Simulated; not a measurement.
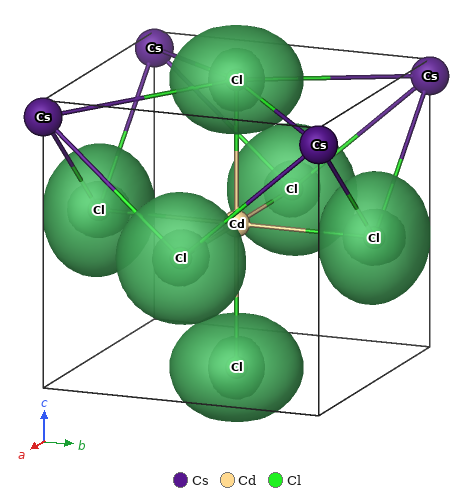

The picture shows: CsCdCl3. Isosurface of the electron localisation function at 0.8 (green), seen slightly off an axis. Core shells and regions of very low density are left out. Sticks mark near contacts.

Space group P4mm; changed on purpose from its base cell (atom 1 (Cs) moved by (-0.300, +0.000) A along y and z); not relaxed (largest force 0.4 eV/Å).

All numbers below come from DFT r2SCAN, scalar-relativistic, plane waves, PAW.

In a PAW calculation such maps are meaningful between the atoms, not at the nuclei.

What do the ELF domains correspond to?

At this value the surface marks out three regions wrapped around Cl (the valence shell of each), counted in one cell of 5 atoms. Any copies at cell faces, edges or corners count once. Along the contacts the grid gives the following. Cd–Cl (2.60 Å): the ELF peaks at about 0.85 in the valence shell of Cl, 0.8 Å from its nucleus, and drops to about 0.10 between the two atoms; no localised pair shows between them. Cs–Cl (3.47 Å): the ELF is about 0.05 at the midpoint: an ionic contact with no shared pair.

Timing: the r2SCAN single point behind this (5 atoms in its input) took 46 s of wall time on one thread of Arm Neoverse V1, with a peak memory of 0.66 GiB. Command: `dft run input.yaml --threads 1 --pin off --max-ram 2560MiB --backend cpu --events-out ev --progress --plain --runs-dir out`. The host was shared, so the time is rough. The program was a development build.
